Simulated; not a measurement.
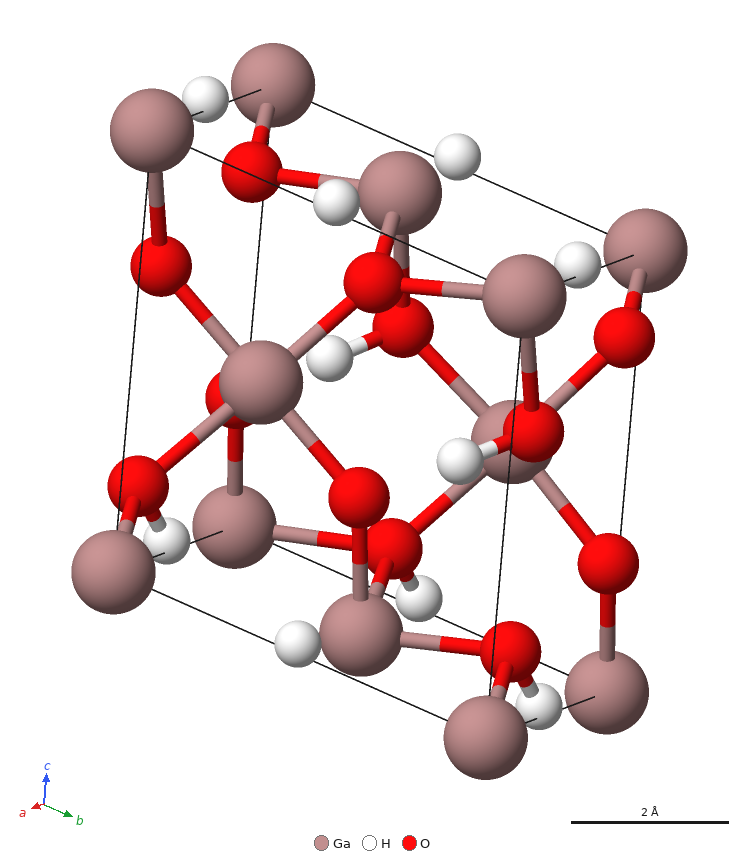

Shown here is a ball-and-stick view of the crystal, taken slightly off an axis. One unit cell is outlined, and atoms on its boundary appear in each equivalent place.

Bond cut-offs: Ga–O up to 2.44 Å, H–O up to 1.27 Å (cut-off distances).

The composition is GaHO2.

What is H bonded to?

Answer. Each H has one O at about 1.1 Å.

What is the dimensionality of the bonded network?

Answer. The bonds build a three-dimensional framework.

The structure was taken from a structure listed in the Materials Project. The cell is a frame of a molecular-dynamics run on it. A calculation with the program used it as input.

At this level of theory the cell isn't at rest (force components up to 1.8 eV/Å), so its distances can differ from those at equilibrium, the more so the softer the solid.
